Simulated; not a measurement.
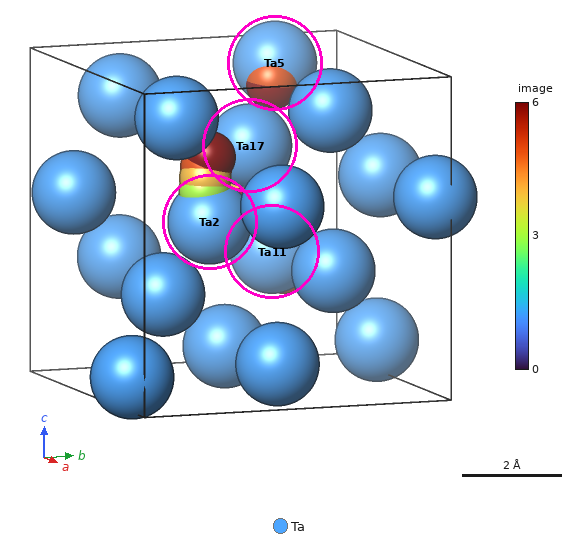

A search for the minimum-energy path of a defect cell of composition Ta (17 atoms in the cell) by the nudged elastic band. Images are numbered from 0 (start) to 6 (end). The start is drawn whole; smaller spheres mark the moving atoms (Ta) in the later images, joined by lines and coloured by the number of the image. A spheres-only model of the simulation cell (origin moved), seen slightly off an axis. The atoms that move most are ringed.

The calculation used DFT PBE, scalar-relativistic, plane waves, PAW. Set-up: plane-wave cutoff 420 eV; k-point mesh 4 × 4 × 4; Gaussian smearing 0.1 eV; 5 movable images; climbing image.

Q: Describe the path and its energy.

A: A Ta atom travels furthest, 1.33 Å from end to end, along +c, on a path that bends up to 0.12 Å away from the straight line. It doesn't move alone: Ta (1.29 Å) moves with it. The barrier is about 0.52 eV in both directions, with image 3 at the top; the ends have the same energy. The band is converged.

Limits of the set-up: the periodic images lie only 6.6 Å apart, so the values are limited by the cell's size.

Cost: 27 min on 4 threads of Intel(R) Xeon(R) 6975P-C (Granite Rapids) (shared host), peak memory 4.8 GiB.
